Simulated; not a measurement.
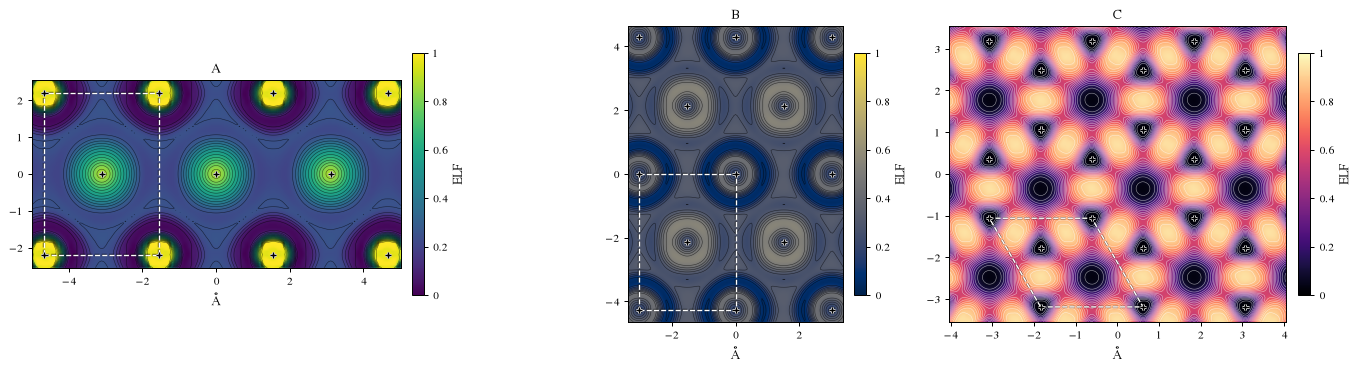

The electron localisation function of 3 systems, each on a plane through atoms (crosses mark nuclei in the plane).

All numbers below come from DFT, PBEsol, PAW with the program's default frozen-core files, scalar-relativistic; relaxation of cell and atoms.

System 1: LiAg, the (110) plane of the conventional cell. Space group Pm-3m.

```cif
data_structure
_symmetry_space_group_name_H-M 'P 1'
_symmetry_Int_Tables_number 1
_cell_length_a 3.1073
_cell_length_b 3.1073
_cell_length_c 3.1073
_cell_angle_alpha 90.000
_cell_angle_beta 90.000
_cell_angle_gamma 90.000
_cell_volume 30.00
loop_
_atom_site_label
_atom_site_type_symbol
_atom_site_fract_x
_atom_site_fract_y
_atom_site_fract_z
_atom_site_occupancy
Li1 Li 0.00000 0.00000 0.00000 1
Ag1 Ag 0.50000 0.50000 0.50000 1
```

System 2: C, the (001) plane of the conventional cell. Space group P6₃/mmc.

System 3: MgPd, the (011̄) plane of the conventional cell. Space group Pm-3m; computed pressure about 15 GPa in this cell.

```xyz
2
Lattice="3.0279 0.0000 0.0000 0.0000 3.0279 0.0000 0.0000 0.0000 3.0279" Properties=species:S:1:pos:R:3 pbc="T T T"
Mg    0.0000    0.0000    0.0000
Pd    1.5140    1.5140    1.5140
```

Question: Which map belongs to which system?

Answer: Panel A is system 1, LiAg: the plane holds Li and Ag. Li–Ag (2.69 Å): the ELF is about 0.25 at the midpoint (no shared electron pair shows on this line). Panel B is system 3, MgPd: the plane holds Mg and Pd. Mg–Pd (2.62 Å): the ELF is about 0.30 at the midpoint; no shared electron pair shows on this line. Panel C is system 2, C: the plane holds C. C–C (1.42 Å): the ELF peaks at about 0.95 between the atoms, as expected for localised, covalent bonding.

Timing: 3 timed runs behind this (PBEsol relaxation; inputs of 2 to 4 atoms) took 8.2 to 27 s of wall time each, on one thread of Arm Neoverse V1 or Arm Neoverse V2. Launch command: `dft run input.yaml --threads 1 --pin off --max-ram 3072MiB --backend cpu --events-out ev --progress --plain --runs-dir out`. The hosts were shared with other jobs. The program was a development build.
